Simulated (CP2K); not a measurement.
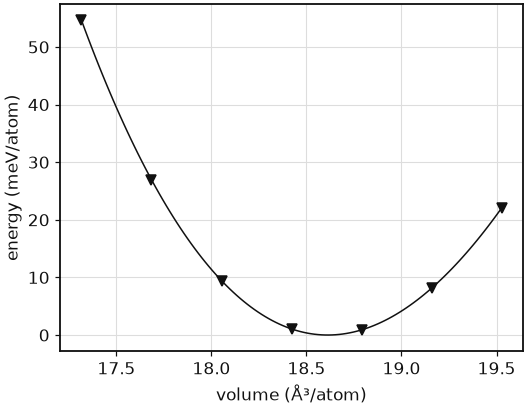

The figure shows the energy against volume for Nb₃Sn, space group Pm-3n (No. 223).

Structure:
```
CELL_PARAMETERS angstrom
5.28210 0.00000 0.00000
0.00000 5.28210 0.00000
0.00000 0.00000 5.28210
ATOMIC_POSITIONS crystal
Sn 0.50000 0.50000 0.50000
Sn 0.00000 0.00000 0.00000
Nb 0.00000 0.50000 0.25000
Nb 0.00000 0.50000 0.75000
Nb 0.50000 0.25000 0.00000
Nb 0.75000 0.00000 0.50000
Nb 0.50000 0.75000 0.00000
Nb 0.25000 0.00000 0.50000
```

Computed with CP2K 2026.2: DFT in Gaussian orbitals with a plane-wave density, no spin polarisation; energies at scaled volumes of the given cell, shape and fractions fixed, counted from the fit's minimum, third-order Birch-Murnaghan fit. Level: PBEsol.

k mesh 5×5×5; occupations Fermi–Dirac; smearing width 0.05 eV; potentials GTH PBE with UZH TZVP basis; density cutoff 6123 eV; program settings ngrids 4, basis sets Sn TZVP-MOLOPT-PBE-GTH-q4, basis sets Nb TZVP-MOLOPT-PBE-GTH-q13, cutoff ry 450 Ry, rel cutoff ry 60 Ry.

This calculation gives: equilibrium volume 18.61 Å³/atom and bulk modulus 171 GPa.

Now the level changes from PBEsol to PBE. How do these quantities change?

The equilibrium volume rises from 18.61 to 19.06 Å³/atom (+2.4 %) and the bulk modulus falls from 171 to 160 GPa (−6.4 %).

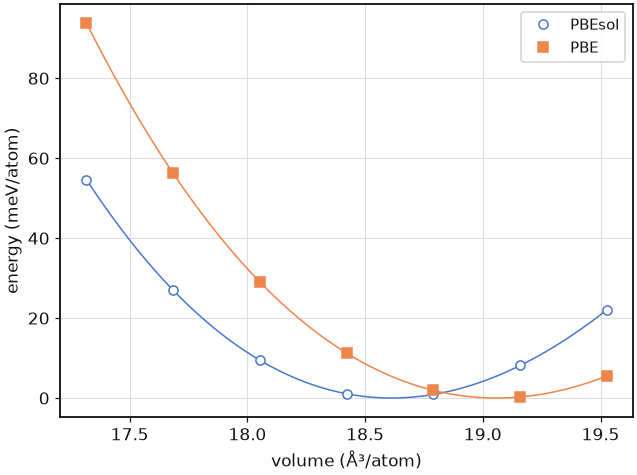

The two results together.

V0 and the bulk modulus come from third-order Birch–Murnaghan fits.

Wall time of the runs with 8 atoms in the input: PBE equation of state, 6 min; PBEsol equation of state, 6.8 min. They ran on 3 threads of Arm Neoverse V2. Each time covers all that its run computed. The hosts were shared with other jobs.
